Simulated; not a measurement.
# ZrS₂: single-point calculation (part 2 of 2)

ZrS₂ (slab, 18 atoms in the cell); DFT PBEsol, scalar-relativistic, plane waves, PAW, no spin polarisation; cutoff 420 eV, 7×3×1 k-mesh, Gaussian smearing of 0.05 eV. The structure derives from an entry of the Crystallography Open Database. It belongs to a series of runs on one base structure; here: (1 0 2) slab cut from the bulk.

Geometry of the input (Å; fractional positions):
```
3.6274  0.0000  0.0000
0.0000  8.6057  0.0000
0.0000  0.0000  26.4742
S  0.5000  0.9735  0.2833
Zr 0.5000  0.2665  0.2973
S  0.5000  0.5596  0.3113
S  0.0000  0.2400  0.3644
Zr 0.0000  0.5330  0.3784
S  0.0000  0.8261  0.3924
S  0.5000  0.5065  0.4455
Zr 0.5000  0.7995  0.4595
S  0.5000  0.0926  0.4734
S  0.0000  0.7730  0.5266
Zr 0.0000  0.0660  0.5405
S  0.0000  0.3591  0.5545
S  0.5000  0.0395  0.6076
Zr 0.5000  0.3325  0.6216
S  0.5000  0.6256  0.6356
S  0.0000  0.3060  0.6887
Zr 0.0000  0.5990  0.7027
S  0.0000  0.8921  0.7167
```

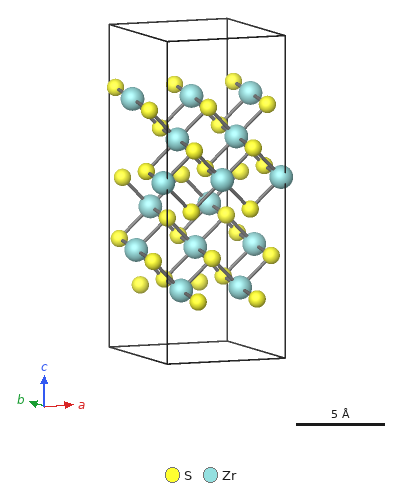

Fig. 1: The structure (ball-and-stick view of the 2 × 1 repeat of the cell, with the vacuum cut short, seen slightly off an axis). An atom can appear more than once, as a periodic image.

Output, continued
```
--- Forces (eV/Å), atoms counted from 1 ---
  atom   1  S      0.00000000     2.72099711    -0.13319371
  atom   2  Zr     0.00000000    -2.74389897     1.77525772
  atom   3  S      0.00000000    -0.24728597    -0.59208675
  atom   4  S      0.00000000    -0.01473121    -1.04376625
  atom   5  Zr     0.00000000     0.48993561     0.22245558
  atom   6  S      0.00000000    -0.07223641    -0.00707367
  atom   7  S      0.00000000    -0.20142052    -0.10840070
  atom   8  Zr     0.00000000     0.07519309    -0.17703234
  atom   9  S      0.00000000     0.04601345    -0.07483699
  atom  10  S      0.00000000    -0.04600553     0.07484546
  atom  11  Zr     0.00000000    -0.07520501     0.17701613
  atom  12  S      0.00000000     0.20142742     0.10841073
  atom  13  S      0.00000000     0.07224746     0.00708245
  atom  14  Zr     0.00000000    -0.48995687    -0.22246956
  atom  15  S      0.00000000     0.01473187     1.04372046
  atom  16  S      0.00000000     0.24727066     0.59206823
  atom  17  Zr     0.00000000     2.74392600    -1.77527897
  atom  18  S      0.00000000    -2.72096647     0.13319372
  max |Σ_I F_I| component: 8.85e-5 eV/Å
--- Stress (GPa, compression-positive) ---
       -0.742063      -0.000000      -0.000000
       -0.000000      -2.818121      -0.306644
       -0.000000      -0.306644      -0.912746
  P = ⅓ Tr σ = -1.4910 GPa (-14.910 kbar)
--- Band table (eV; the first three rows and the last of 8) ---
  k-point 0: bands = ["-48.3472", "-48.3472", "-48.0469", "-48.0468", "-47.9819", "-47.9705", "-26.5472", "-26.5472", "-26.3982", "-26.3982", "-26.2738", "-26.2578", "-26.1853", "-26.1442", "-26.1394", "-26.1338", "-26.0857", "-26.0716", "-26.0592", "-26.0581", "-26.0531", "-25.9848", "-25.9806", "-25.9487", "-11.9965", "-11.7690", "-11.3666", "-11.2175", "-11.2150", "-11.0634", "-10.8814", "-10.7923", "-10.6203", "-10.5392", "-9.3574", "-9.3574", "-3.6930", "-3.6602", "-3.4602", "-3.2233", "-2.9777", "-2.8689", "-2.5823", "-2.4962", "-2.4430", "-2.3284", "-2.1552", "-2.0627", "-1.9883", "-1.8589", "-1.8106", "-1.7802", "-1.6077", "-1.4758", "-1.4617", "-1.4609", "-1.1272", "-0.8059", "-0.3774", "-0.3684", "-0.3112", "-0.2386", "-0.1274", "-0.1178", "0.0652", "0.3520", "0.4657", "0.5668", "0.7449", "0.8190", "1.5027", "1.5676", "1.5704", "1.5974", "1.8068", "1.9691", "2.1858", "2.1938", "2.4542", "2.4629", "2.5139", "2.8606", "3.0218", "3.2465", "3.3921", "3.6734", "3.8443", "3.9508", "4.0433", "4.0488"]
  k-point 1: bands = ["-48.3472", "-48.3472", "-48.0469", "-48.0468", "-47.9819", "-47.9705", "-26.5472", "-26.5472", "-26.3982", "-26.3982", "-26.2737", "-26.2578", "-26.1853", "-26.1443", "-26.1393", "-26.1340", "-26.0856", "-26.0717", "-26.0592", "-26.0581", "-26.0531", "-25.9848", "-25.9806", "-25.9486", "-11.8913", "-11.7483", "-11.5201", "-11.2423", "-11.1455", "-11.0663", "-10.8906", "-10.7538", "-10.6722", "-10.5625", "-9.3728", "-9.3700", "-3.7400", "-3.4321", "-3.3094", "-3.0896", "-2.9131", "-2.7148", "-2.5532", "-2.5213", "-2.3160", "-2.2107", "-2.1923", "-2.0516", "-2.0143", "-1.9909", "-1.8411", "-1.8079", "-1.6253", "-1.5101", "-1.4707", "-1.4334", "-1.2335", "-0.8027", "-0.6232", "-0.4049", "-0.3862", "-0.3207", "-0.2332", "-0.1042", "-0.0648", "0.1202", "0.3708", "0.3898", "0.6580", "0.8184", "1.4829", "1.5716", "1.5803", "1.5985", "1.8751", "1.9896", "2.1525", "2.2108", "2.4311", "2.4390", "2.5069", "2.8570", "3.2102", "3.2957", "3.3836", "3.5992", "3.7768", "3.8673", "3.9593", "4.0491"]
  k-point 2: bands = ["-48.3453", "-48.3452", "-48.0446", "-48.0446", "-47.9793", "-47.9690", "-26.5422", "-26.5421", "-26.4327", "-26.4327", "-26.2573", "-26.2470", "-26.1887", "-26.1503", "-26.1330", "-26.1318", "-26.0936", "-26.0935", "-26.0792", "-26.0768", "-26.0489", "-26.0189", "-25.9833", "-25.9819", "-11.8475", "-11.6524", "-11.2788", "-11.1435", "-11.1403", "-10.9572", "-10.8710", "-10.8284", "-10.6428", "-10.5826", "-9.3002", "-9.3001", "-3.4861", "-3.4767", "-3.2501", "-3.1804", "-2.9230", "-2.8857", "-2.6963", "-2.6493", "-2.3740", "-2.3711", "-2.2407", "-2.2372", "-1.9815", "-1.8479", "-1.8273", "-1.7845", "-1.5986", "-1.5657", "-1.5075", "-1.4068", "-1.1580", "-1.0533", "-0.9605", "-0.9414", "-0.6577", "-0.4498", "-0.3362", "-0.1264", "-0.1111", "0.1931", "0.4636", "0.5783", "0.6803", "0.6919", "1.1884", "1.2176", "1.6080", "1.6165", "2.0714", "2.0800", "2.4005", "2.4846", "2.6453", "2.6671", "2.8372", "3.0299", "3.0425", "3.1746", "3.3949", "3.4168", "3.7900", "3.8604", "3.9659", "4.1983"]
  k-point 7: bands = ["-48.3373", "-48.3372", "-48.0356", "-48.0356", "-47.9671", "-47.9646", "-26.5724", "-26.5723", "-26.5163", "-26.5163", "-26.2903", "-26.2872", "-26.2225", "-26.2066", "-26.1695", "-26.1589", "-26.1202", "-26.1128", "-26.1026", "-26.0953", "-26.0470", "-26.0437", "-26.0326", "-26.0225", "-11.1527", "-11.1432", "-11.0707", "-11.0491", "-10.8905", "-10.8766", "-10.7351", "-10.7031", "-10.5672", "-10.5049", "-9.0640", "-9.0639", "-3.6527", "-3.6149", "-3.4148", "-3.3790", "-3.1213", "-3.0068", "-2.7463", "-2.7334", "-2.4299", "-2.4136", "-2.1609", "-2.1122", "-2.0228", "-1.9031", "-1.8641", "-1.7607", "-1.7177", "-1.6821", "-1.6312", "-1.5024", "-1.4588", "-1.4157", "-1.3039", "-1.2216", "-0.9781", "-0.8936", "-0.8073", "-0.7853", "-0.6188", "-0.4905", "-0.0811", "-0.0384", "0.2562", "0.2804", "0.6615", "0.6816", "1.6239", "1.7896", "1.9845", "2.2498", "2.4416", "2.4549", "2.7136", "2.8770", "3.2209", "3.2955", "3.4308", "3.4490", "3.7007", "3.8610", "4.0184", "4.0949", "4.1176", "4.2241"]
```

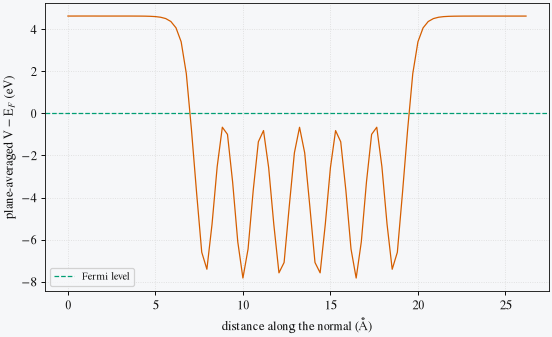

Fig. 2: Plane average of the electrostatic potential energy of an electron across the cell, from the Fermi level. The vacuum level lies 4.63 eV above the Fermi level.

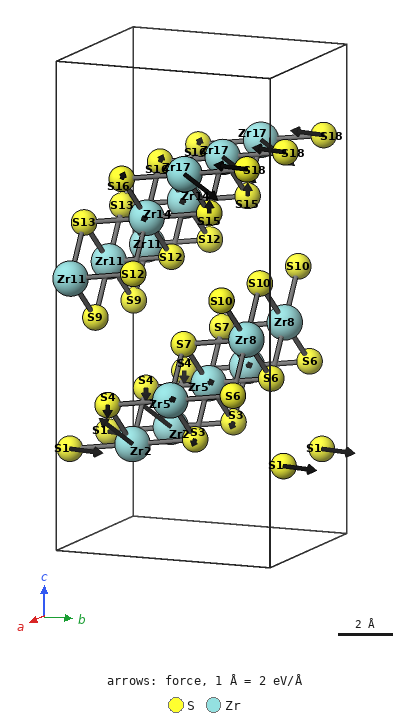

Fig. 3: Forces on the atoms as black arrows (ball-and-stick view of the 2 × 1 repeat of the cell, with the vacuum cut short, seen slightly off an axis; atoms are numbered from 1 in the order of the input); the smallest are left out. The largest act on Zr2, Zr17 (3.27 eV/Å); S1, S18 (2.72 eV/Å); S4, S15 (1.04 eV/Å). The geometry is not a stationary point of this energy.

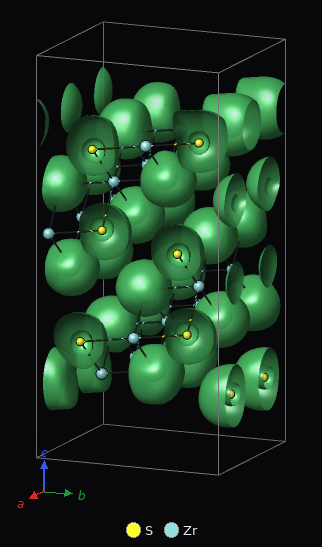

Fig. 4: Isosurface of the ELF at 0.7 (green), seen slightly off an axis. Only the valence region is drawn (cores and ρ < 0.01 e/Å³ removed). Sticks mark near contacts. Values along the shortest contacts: Zr–S (2.55 Å): the ELF is about 0.35 at the midpoint; no shared pair; the contact is polar. In a PAW calculation such maps are meaningful between the atoms, not at the nuclei.

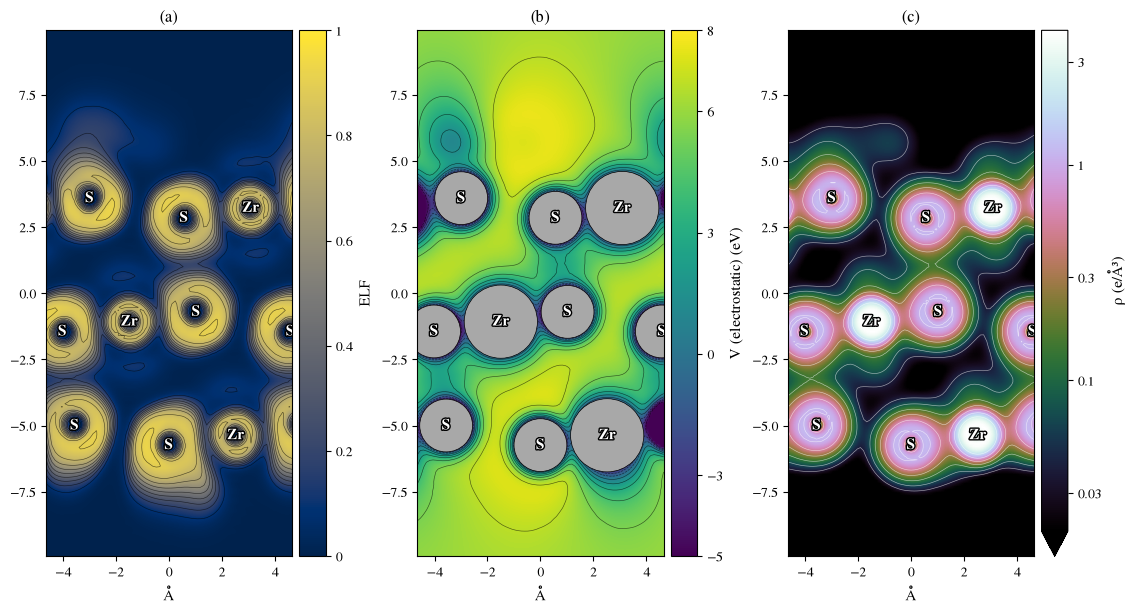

Fig. 5: (a) ELF; (b) electrostatic potential (local pseudopotential plus Hartree) felt by an electron; (c) valence electron density on the (100) plane of the calculation cell, a cut from vacuum to vacuum. Grey discs, where drawn, cover atomic cores. The section cuts through S and Zr sites. Zr–S (2.55 Å): ρ is about 0.48 e/Å³ halfway; the ELF is about 0.40 at the midpoint; a polar contact without a shared pair, in a metal. The density dies away to nearly zero in the vacuum. The strong features right at Zr lie inside the PAW spheres (semicore, d or f shells) and say nothing about bonding.

The PBEsol single point behind this (18 atoms in its input) took 78 s of wall time on 2 threads of Arm Neoverse V1, with a peak memory of 1.3 GiB. The command was `dft run input.yaml --threads 2 --pin off --max-ram 5120MiB --backend cpu --events-out ev --progress --plain --runs-dir out`. The host was shared, so the time is rough. The program was a development build.
